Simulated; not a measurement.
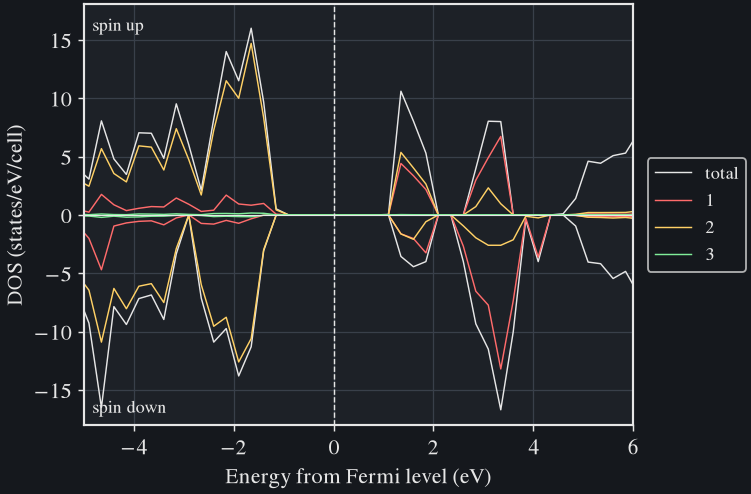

Density of states. Energies are counted from the Fermi level. The partial curves are projected on Löwdin-orthogonalised atomic shells. Spin-down states are drawn negative.

The material is BaMnO₃, space group P6_3/mmc, 20 atoms in the cell, a database entry, rescaled.

Computed with an electronic-structure code: DFT with PBE, PAW plane waves, U = 6.73 eV, J = 0.55 eV on Mn d, spin-polarised, 3×4×3 k mesh, 420 eV cutoff, Fermi-Dirac smearing of 0.1 eV.

The numbered curves are projections. Which is which? The candidates: Ba 5p, Mn 3d, O 2p.

Answer. 1 is Mn 3d; 2 is O 2p; 3 is Ba 5p.

What do the unequal spin channels mean for the moment?

Answer. The two spin channels differ: the cell has a net moment of 6.0 μB, with spin up in the majority. Local moments are larger (13.6 μB in all) and partly cancel.

This magnetic state lies 9 meV an atom above the lowest one found. The run kept no symmetry, so the electronic state (orbital or magnetic order) can be less symmetric than the lattice. The atoms aren't at rest in this cell (largest force 1.0 eV/Å), so the relaxed material can differ. The cell is at 12 GPa in this functional.

Run time: the run behind this (20 atoms in its input) took 58 s on 4 threads (processor not recorded). The program was a development build.
